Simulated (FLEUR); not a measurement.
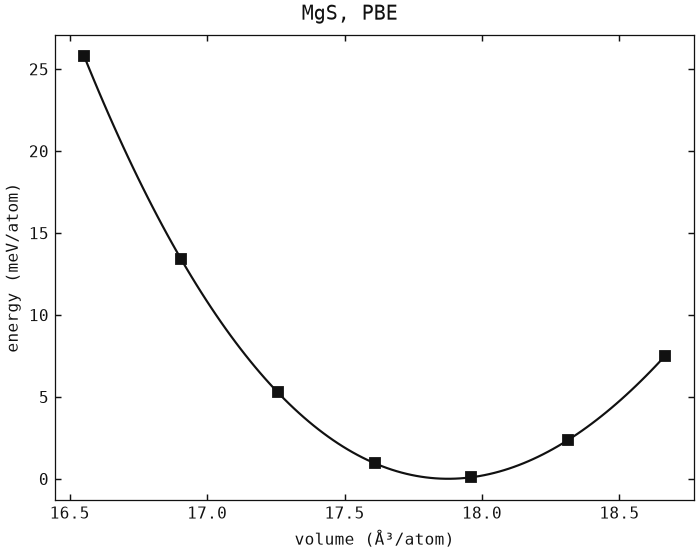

The figure shows the energy against volume for MgS, space group Fm-3m (No. 225).

The given structure:
```
S Mg
1.0
     0.00000    2.60165    2.60165
     2.60165    0.00000    2.60165
     2.60165    2.60165    0.00000
S Mg
1 1
Direct
  0.50000 0.50000 0.50000
  0.00000 0.00000 0.00000
```

Method: all-electron LAPW DFT, no spin polarisation; energies at scaled volumes of the given cell, shape and fractions fixed, counted from the fit's minimum, third-order Birch-Murnaghan fit (FLEUR MaX-R8.1 (patched build s14)). Level: PBE.

- k mesh: 9×9×9
- occupations: Fermi–Dirac
- smearing width: 0.05 eV
- potentials: all electron
- program settings: basis FLAPW, kmax 3.8 1/bohr

This calculation gives: equilibrium volume 17.88 Å³/atom and bulk modulus 74.1 GPa.

Now Mg is replaced by Pb on all its sites, which gives PbS in the same structure. The second calculation uses k mesh 8×8×8. Predict the effect.

The equilibrium volume rises from 17.88 to 27.13 Å³/atom (+52 %) and the bulk modulus falls from 74.1 to 52.6 GPa (−29 %).

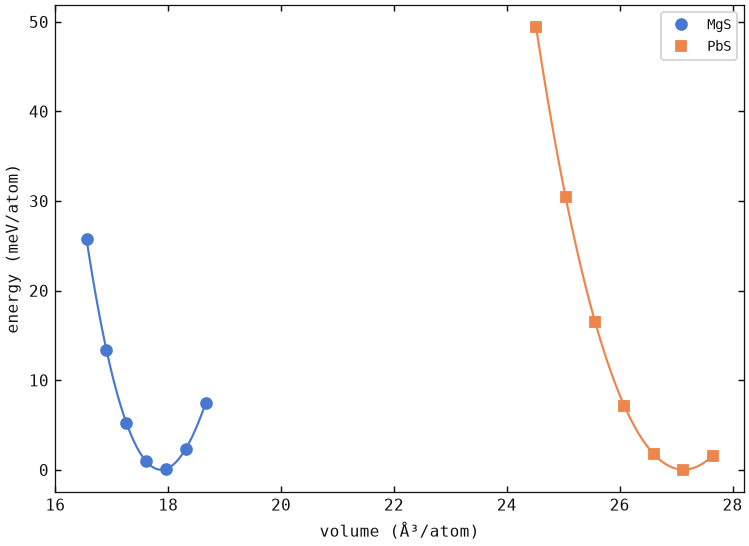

The two results together.

For PbS, limits of the calculation: spin-orbit coupling left out, heavy elements.

V0 and the bulk modulus come from third-order Birch–Murnaghan fits.
